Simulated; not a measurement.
MoS$_{2}$: geometry relaxation (part 2 of 3)

Continued. System: MoS$_{2}$ (slab, 18 atoms in the cell). Method: DFT PBE+D3(BJ), scalar-relativistic, plane waves, PAW, no spin polarisation; cutoff 420 eV, 5×5×1 k-mesh, Gaussian smearing of 0.1 eV. The structure derives from an entry of the Crystallography Open Database. The input holds or restrains some coordinates. It belongs to a series of runs on one base structure; here: clean slab, lower half held.

Geometry of the input (Å; fractional positions):
```
6.2669  0.0000  0.0000
-1.5667  6.0272  0.0000
0.0000  0.0000  23.6733
S  0.4455  0.7821  0.3591
S  0.9455  0.7821  0.3591
Mo 0.2669  0.0676  0.3867
Mo 0.7669  0.0676  0.3867
S  0.5883  0.3530  0.4143
S  0.0883  0.3530  0.4143
S  0.7124  0.8497  0.4724
S  0.2124  0.8497  0.4724
Mo 0.5338  0.1351  0.5000
Mo 0.0338  0.1351  0.5000
S  0.8551  0.4206  0.5276
S  0.3551  0.4206  0.5276
S  0.9793  0.9173  0.5857
S  0.4793  0.9173  0.5857
Mo 0.8007  0.2027  0.6133
Mo 0.3007  0.2027  0.6133
S  0.1220  0.4882  0.6409
S  0.6220  0.4882  0.6409
```

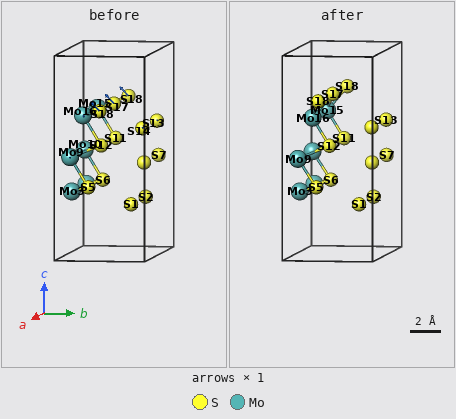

**Figure 1.** Before (left) and after (right) the restrained relaxation, at one scale (ball-and-stick view of the cell of the calculation, with the vacuum cut short (origin shifted), seen slightly off an axis). The blue arrows give the displacements, at true length. Over 7 geometry steps the energy falls by 124 meV per atom. Largest force component left free by the constraints: 2.6 eV/Å at the start, 0.015 eV/Å at the end. The line search rejected the trial step at point 6 (counted from 0) and went back. The largest moves, 0.93 Å, are those of S17 and S18. By element the largest moves are S 0.93 Å, Mo 0.20 Å. The lattice vectors keep their values. Among the contacts that change: S11–Mo15 2.417 → 2.248 Å, Mo10–S13 2.417 → 2.529 Å, S5–Mo9 2.417 → 2.327 Å, Mo15–S17 2.417 → 2.342 Å. Among the angles that change: S13–Mo16–S18 180.0° → 147.6°, S12–Mo16–S17 80.8° → 107.8°, S13–Mo16–S17 99.2° → 87.9°. (Atoms are counted from 1 in the order of the input.)

```
WARN: The output density's exchange-correlation potential varies sharply where the density is thin. Do not read a vacuum level from v_tot or v_xc, or from such a field of the output density. On a cell that repeats whose density bears no net charge and no dipole along the vacuum's axis use v_es (v_loc + v_h of the components); under efield.dipole_correction with no amplitude use v_es + v_field, which holds any external_charges[].barrier, or the levels of the report's work_function block, which leave it out; under a non-zero efield.amplitude the vacuum is tilted and has no level; on a cell that repeats and bears such a dipole with no correction it is tilted too, and efield.dipole_correction with no amplitude gives each side of its ramp a level where efield: is served; in a cell that repeats whose density bears a net charge (total_charge, or a fill off its count) it is curved and has none; of a slab under crystal.periodic whose density bears no net charge use v_es, which has a level on each side, short of where the two are joined; of another it falls or rises all the way out and has none; of a slab beside external_charges read slab_vacuum_level instead, which it has where they leave it neutral. The grid or the basis barely resolves most such structure, and the values can differ between equally converged runs; as a rule a tighter scf.convergence.dr2_threshold does not remove it. Where the density itself ripples (under the LDA too) a higher basis.ecutwfc lessens it. The files hold the spikes' plane waves up to the density's cutoff. Files: v_tot_of_output_density and the like, and their columns of v_z.tsv (output.write_potential); v_xc_of_output_density and the like, and their columns of v_comp_z.tsv (output.write_potential_components). Measured: with its Gaussian average of σ = 0.25 Å subtracted twice, the exchange-correlation potential is over 0.1 eV at 318 of the grid points where the equally averaged density (valence and model cores) is under 1e-3 e/Å³, and 0.246 eV at the most among them, at an averaged density of 9.4e-4 e/Å³. The input density's (outcome.potential() and, of a run that writes arrays, v_tot and v_xc) is over 0.1 eV, so measured, at 348 points of its own thin density, 0.246 eV at the most. See output.write_potential in the manual, Limitations
SCF converged after 7 iterations
Free energy (F): -40574.929755 eV
Harris-Foulkes:  -40574.929755 eV  (|F-HF|=2.90e-8)
Internal energy: -40574.880468 eV  (E = F + TS)
E sigma→0 (E₀):  -40574.905111 eV
Entropy (-TS):   -0.049287 eV (-2.738 meV/atom)
Fermi energy:    0.620747 eV
Dipole field:    D = -0.027330 V/Å  (p = -0.135054 e·Å, saw-weighted, corrected)
Work function:   Φ+ = 5.5459 eV   Φ− = 4.8989 eV
Levels:          The Fermi level and band energies are counted from a zero that moves with the ramp; work functions are not
--- Per-component energies (eV) ---
  E_band       = -2521.734737
  E_kinetic    = 3925.925688
  E_local      = -111291.390395  (includes V_loc(G=0)·N_el)
  E_nonlocal   = 1200.391143
  E_hartree    = 53491.699937
  E_xc         = -2262.424326
  E_vxc        = -2418.063929  (∫ρ·V_xc dr)
  E_paw        = -26410.538087  (= ΣΔE_a)
  E_vpaw       = -922.032646  (= ΣTr[D̂ρ^β])
  E_aug_tail   = 0.000256  (compensation charges beyond the density's cutoff)
  E_efield     = 0.001846  (sawtooth field / dipole correction)
  E_vefield    = 0.022453  (∫n·V_field dr)
  E_ewald      = 40777.205506
  E_disp       = -5.752036  (pairwise vdW)
  E_smearing   = -0.049287  (= −TS)
  E_closure    = 0.000000  (closes the sum)
  Σ components = -40574.929755   (vs F -40574.929755, Δ=0.00e0)
--- Forces (eV/Å), atoms counted from 1 ---
  atom   1  S      0.00036211     1.44595774    -0.69633855
  atom   2  S      0.00036211     1.44595774    -0.69633855
  atom   3  Mo    -0.00076494    -2.61435498     2.94358682
  atom   4  Mo    -0.00076494    -2.61435498     2.94358682
  atom   5  S      0.00007539     0.79151040    -1.24369674
  atom   6  S      0.00007539     0.79151040    -1.24369674
  atom   7  S      0.00032749     0.38759492    -1.00085881
  atom   8  S      0.00032749     0.38759492    -1.00085881
  atom   9  Mo     0.00001882     0.00280240    -0.00200604
  atom  10  Mo     0.00001882     0.00280240    -0.00200604
  atom  11  S      0.00000458    -0.01521508     0.00390721
  atom  12  S      0.00000458    -0.01521508     0.00390721
  atom  13  S     -0.00002772     0.00617046    -0.01231517
  atom  14  S     -0.00002772     0.00617046    -0.01231517
  atom  15  Mo     0.00002782     0.00288948     0.01068340
  atom  16  Mo     0.00002782     0.00288948     0.01068340
  atom  17  S     -0.00002400    -0.00734854    -0.00301184
  atom  18  S     -0.00002400    -0.00734854    -0.00301184
  max |Σ_I F_I| component: 9.94e-5 eV/Å
--- Band table (eV; the first three rows and the last of 13) ---
  k-point 0: bands = ["-61.0762", "-61.0529", "-60.9413", "-60.9175", "-60.7285", "-60.7068", "-35.3576", "-35.3312", "-35.2961", "-35.2118", "-35.1817", "-35.1739", "-35.0686", "-35.0613", "-35.0519", "-35.0460", "-35.0162", "-34.9629", "-34.8606", "-34.8491", "-34.8447", "-34.7954", "-34.7712", "-34.7647", "-14.1724", "-13.1190", "-12.8277", "-12.7415", "-12.6802", "-12.3932", "-12.2576", "-12.0314", "-11.8459", "-11.6544", "-11.2492", "-11.2348", "-6.0456", "-6.0246", "-5.7989", "-5.4236", "-5.0971", "-5.0527", "-4.8223", "-4.6398", "-4.5552", "-4.0329", "-3.9913", "-3.8708", "-3.6239", "-3.5535", "-3.5277", "-3.4351", "-3.2159", "-3.1770", "-3.1292", "-2.9564", "-2.8749", "-2.8508", "-2.7185", "-2.6132", "-2.4994", "-2.2988", "-1.9984", "-1.9130", "-1.6436", "-1.5737", "-1.2963", "-1.1514", "-1.1310", "-1.0445", "-0.9181", "-0.6941", "-0.5101", "-0.3377", "-0.1720", "-0.0538", "0.0198", "0.1827", "0.7426", "0.9410", "1.1730", "1.3859", "1.6557", "1.8256", "1.9193", "1.9444", "2.2346", "2.4567", "2.5477", "2.5961", "2.7125", "2.7145", "2.8867", "2.9547", "3.5372", "3.7161"]
  k-point 1: bands = ["-61.0762", "-61.0529", "-60.9413", "-60.9175", "-60.7285", "-60.7068", "-35.3576", "-35.3312", "-35.2961", "-35.2118", "-35.1817", "-35.1739", "-35.0686", "-35.0614", "-35.0519", "-35.0460", "-35.0162", "-34.9629", "-34.8606", "-34.8491", "-34.8447", "-34.7954", "-34.7712", "-34.7647", "-14.0709", "-13.0831", "-12.8924", "-12.7990", "-12.6686", "-12.4444", "-12.1871", "-12.0629", "-11.8864", "-11.7144", "-11.2488", "-11.2346", "-5.9633", "-5.8544", "-5.7722", "-5.5676", "-5.1051", "-4.9577", "-4.9248", "-4.4835", "-4.3947", "-4.0882", "-4.0640", "-3.8118", "-3.7187", "-3.5151", "-3.5027", "-3.3224", "-3.2139", "-3.1783", "-3.0913", "-3.0032", "-2.9253", "-2.8684", "-2.8632", "-2.5968", "-2.5180", "-2.2027", "-2.0512", "-1.8926", "-1.6701", "-1.6410", "-1.4608", "-1.3556", "-1.1856", "-1.1178", "-0.9843", "-0.5263", "-0.3956", "-0.3795", "-0.2229", "0.0208", "0.0280", "0.2575", "0.6777", "0.9332", "1.2183", "1.3665", "1.6545", "1.8577", "1.8665", "1.8878", "2.2325", "2.4919", "2.5620", "2.6009", "2.6468", "2.7218", "2.8842", "2.8968", "3.5121", "3.8692"]
  k-point 2: bands = ["-61.0762", "-61.0529", "-60.9413", "-60.9175", "-60.7285", "-60.7068", "-35.3576", "-35.3312", "-35.2961", "-35.2118", "-35.1817", "-35.1739", "-35.0686", "-35.0614", "-35.0519", "-35.0460", "-35.0162", "-34.9629", "-34.8606", "-34.8491", "-34.8447", "-34.7954", "-34.7712", "-34.7647", "-13.8108", "-13.2867", "-12.9054", "-12.7999", "-12.6760", "-12.4158", "-12.2295", "-12.0414", "-11.9765", "-11.7994", "-11.2490", "-11.2347", "-6.0061", "-5.8148", "-5.7483", "-5.1317", "-5.1014", "-4.8702", "-4.7541", "-4.4852", "-4.3512", "-4.2251", "-4.0313", "-3.8520", "-3.6676", "-3.5450", "-3.5224", "-3.3927", "-3.3065", "-3.1842", "-3.1702", "-3.0269", "-2.9438", "-2.8408", "-2.7714", "-2.5698", "-2.5119", "-2.3059", "-2.2564", "-1.9063", "-1.8326", "-1.5977", "-1.5074", "-1.4078", "-1.2523", "-1.1258", "-1.0153", "-0.5164", "-0.4543", "-0.3326", "-0.2962", "0.0230", "0.0457", "0.5059", "0.5902", "0.9380", "1.1895", "1.3790", "1.5824", "1.8117", "1.8981", "1.9364", "2.2347", "2.4715", "2.4935", "2.5162", "2.5653", "2.7197", "2.8263", "2.8851", "3.5276", "4.0859"]
  k-point 12: bands = ["-61.0681", "-61.0610", "-60.9331", "-60.9257", "-60.7210", "-60.7143", "-35.3081", "-35.2960", "-35.2569", "-35.2093", "-35.1930", "-35.1574", "-35.0712", "-35.0512", "-35.0457", "-35.0374", "-35.0326", "-34.9751", "-34.9269", "-34.8588", "-34.8358", "-34.8330", "-34.7863", "-34.7803", "-13.7066", "-13.1013", "-12.7729", "-12.7436", "-12.6966", "-12.5329", "-12.4427", "-12.2592", "-11.7198", "-11.6130", "-11.5426", "-11.5192", "-5.4630", "-5.2827", "-5.0659", "-5.0363", "-4.9720", "-4.8163", "-4.7581", "-4.4049", "-4.2862", "-4.1235", "-4.0507", "-4.0008", "-3.8667", "-3.6476", "-3.5930", "-3.4270", "-3.3828", "-3.2142", "-3.1962", "-3.0523", "-2.9564", "-2.8778", "-2.7817", "-2.6169", "-2.5275", "-2.2941", "-2.1721", "-2.1423", "-1.9609", "-1.7910", "-1.6704", "-1.5996", "-1.4370", "-1.2926", "-1.2195", "-1.1725", "-0.5885", "-0.3883", "-0.1355", "-0.0529", "0.3659", "0.5691", "0.6777", "0.9914", "1.0816", "1.2214", "1.4725", "1.6366", "1.7356", "2.0092", "2.0273", "2.2306", "2.3488", "2.4435", "2.5461", "2.6628", "2.9293", "2.9548", "3.3121", "3.5322"]
--- Relaxed structure (8 steps of the walk, 7 accepted, 0 SCFs on fresh bases) ---
  F+E_penalty+E_count = -40574.92975486 eV   max|allowed force component| = 1.522e-2 eV/Å
  atoms:
    - { symbol: S, position: [0.44552869170000003, 0.7821147669999999, 0.3590538441000001] }
    - { symbol: S, position: [0.9455286917000001, 0.7821147669999999, 0.3590538441000001] }
    - { symbol: Mo, position: [0.2668927957, 0.06757118269999998, 0.38666912610000004] }
    - { symbol: Mo, position: [0.7668927957, 0.06757118269999998, 0.38666912610000004] }
    - { symbol: S, position: [0.5882568996, 0.3530275984, 0.4142844082000001] }
    - { symbol: S, position: [0.08825689960000001, 0.3530275984, 0.4142844082000001] }
    - { symbol: S, position: [0.7124214874000001, 0.8496859497, 0.4723847180000001] }
    - { symbol: S, position: [0.21242148740000003, 0.8496859497, 0.4723847180000001] }
    - { symbol: Mo, position: [0.533336788666903, 0.13332354046481243, 0.49510039442995135] }
    - { symbol: Mo, position: [0.03333678866690304, 0.13332354046481243, 0.49510039442995135] }
    - { symbol: S, position: [0.856270163250913, 0.42504638202203937, 0.5269055253164857] }
    - { symbol: S, position: [0.35627016325091315, 0.42504638202203937, 0.5269055253164857] }
    - { symbol: S, position: [0.9829878688278275, 0.9319350533563674, 0.588823637230384] }
    - { symbol: S, position: [0.48298786882782757, 0.9319350533563674, 0.588823637230384] }
    - { symbol: Mo, position: [0.8053732089437965, 0.22146419537798495, 0.6064936052954261] }
    - { symbol: Mo, position: [0.3053732089437964, 0.22146419537798495, 0.6064936052954261] }
    - { symbol: S, position: [0.0943675389329378, 0.3774472990047813, 0.6683504890774519] }
    - { symbol: S, position: [0.5943675389329378, 0.3774472990047813, 0.6683504890774519] }
```

Trajectory as extended XYZ (Å, eV, eV/Å), 8 frames, from step=1 to step=8:
```
18
Lattice="6.2669 0.0000 0.0000 -1.5667 6.0272 0.0000 0.0000 0.0000 23.6733" Properties=species:S:1:pos:R:3:forces:R:3 step=1 energy=-40572.69606
S     1.5667    4.7139    8.5000   -0.0001   1.5385  -0.6258
S     4.7002    4.7139    8.5000   -0.0001   1.5385  -0.6258
Mo    1.5667    0.4073    9.1537    0.0009  -2.3812   2.6442
Mo    4.7002    0.4073    9.1537    0.0009  -2.3812   2.6442
S     3.1335    2.1278    9.8075   -0.0004   0.1055  -0.8981
S     0.0000    2.1278    9.8075   -0.0004   0.1055  -0.8981
S     3.1335    5.1212   11.1829   -0.0003   0.6335  -0.9791
S     0.0000    5.1212   11.1829   -0.0003   0.6335  -0.9791
Mo    3.1335    0.8145   11.8367    0.0000   0.0000   0.0000
Mo    0.0000    0.8145   11.8367    0.0000   0.0000   0.0000
S     4.7002    2.5350   12.4904    0.0003  -0.6335   0.9791
S     1.5667    2.5350   12.4904    0.0003  -0.6335   0.9791
S     4.7002    5.5285   13.8658    0.0004  -0.1055   0.8981
S     1.5667    5.5285   13.8658    0.0004  -0.1055   0.8981
Mo    4.7002    1.2218   14.5196   -0.0009   2.3812  -2.6442
Mo    1.5667    1.2218   14.5196   -0.0009   2.3812  -2.6442
S     0.0000    2.9423   15.1733    0.0001  -1.5385   0.6258
S     3.1335    2.9423   15.1733    0.0001  -1.5385   0.6258
18
Lattice="6.2669 0.0000 0.0000 -1.5667 6.0272 0.0000 0.0000 0.0000 23.6733" Properties=species:S:1:pos:R:3:forces:R:3 step=2 energy=-40574.08482
S     1.5667    4.7139    8.5000    0.0001   1.5991  -0.7023
S     4.7002    4.7139    8.5000    0.0001   1.5991  -0.7023
Mo    1.5667    0.4073    9.1537    0.0002  -2.5285   2.7958
Mo    4.7002    0.4073    9.1537    0.0002  -2.5285   2.7958
S     3.1335    2.1278    9.8075   -0.0002   0.2159  -0.9383
S     0.0000    2.1278    9.8075   -0.0002   0.2159  -0.9383
S     3.1335    5.1212   11.1829    0.0000   0.7876  -0.8191
S     0.0000    5.1212   11.1829    0.0000   0.7876  -0.8191
Mo    3.1335    0.8117   11.8459    0.0000  -0.3969  -0.3344
Mo    0.0000    0.8117   11.8459    0.0000  -0.3969  -0.3344
S     4.7002    2.5486   12.4655   -0.0002   0.1612  -0.0965
S     1.5667    2.5486   12.4655   -0.0002   0.1612  -0.0965
S     4.7002    5.5435   13.9206   -0.0001   0.3953   0.5429
S     1.5667    5.5435   13.9206   -0.0001   0.3953   0.5429
Mo    4.7001    1.3171   14.3497    0.0002   0.6028  -1.0544
Mo    1.5667    1.3171   14.3497    0.0002   0.6028  -1.0544
S     0.0000    2.8475   15.2603    0.0000  -0.8365   0.6070
S     3.1334    2.8475   15.2603    0.0000  -0.8365   0.6070
18
Lattice="6.2669 0.0000 0.0000 -1.5667 6.0272 0.0000 0.0000 0.0000 23.6733" Properties=species:S:1:pos:R:3:forces:R:3 step=3 energy=-40574.61563
S     1.5667    4.7139    8.5000    0.0001   1.5915  -0.7667
S     4.7002    4.7139    8.5000    0.0001   1.5915  -0.7667
Mo    1.5667    0.4073    9.1537    0.0002  -2.5943   2.9696
Mo    4.7002    0.4073    9.1537    0.0002  -2.5943   2.9696
S     3.1335    2.1278    9.8075   -0.0001   0.2736  -1.1764
S     0.0000    2.1278    9.8075   -0.0001   0.2736  -1.1764
S     3.1335    5.1212   11.1829   -0.0001   0.4419  -0.8542
S     0.0000    5.1212   11.1829   -0.0001   0.4419  -0.8542
Mo    3.1334    0.7851   11.8086   -0.0001   0.1317  -0.5897
Mo    0.0000    0.7851   11.8086   -0.0001   0.1317  -0.5897
S     4.7002    2.5786   12.3724    0.0002   0.2638  -0.3069
S     1.5667    2.5786   12.3724    0.0002   0.2638  -0.3069
S     4.7002    5.6172   13.9753    0.0001   0.1397  -0.0190
S     1.5667    5.6172   13.9753    0.0001   0.1397  -0.0190
Mo    4.7002    1.3855   14.2311   -0.0001   0.3094   0.7556
Mo    1.5667    1.3855   14.2311   -0.0001   0.3094   0.7556
S     0.0000    2.7226   15.4100   -0.0001  -0.5583  -0.0105
S     3.1335    2.7226   15.4100   -0.0001  -0.5583  -0.0105
```

A run of the PBE+D3(BJ) relaxation behind this (18 atoms in its input) took 2.4 min of wall time on 4 threads of Intel Xeon 6975P-C (Granite Rapids), with a peak memory of 2.4 GiB. Command: `dft run input.yaml --threads 4 --pin off --max-ram 10240MiB --backend cpu --events-out ev --progress --plain --runs-dir out`. The host was shared with other jobs. The program was a development build.
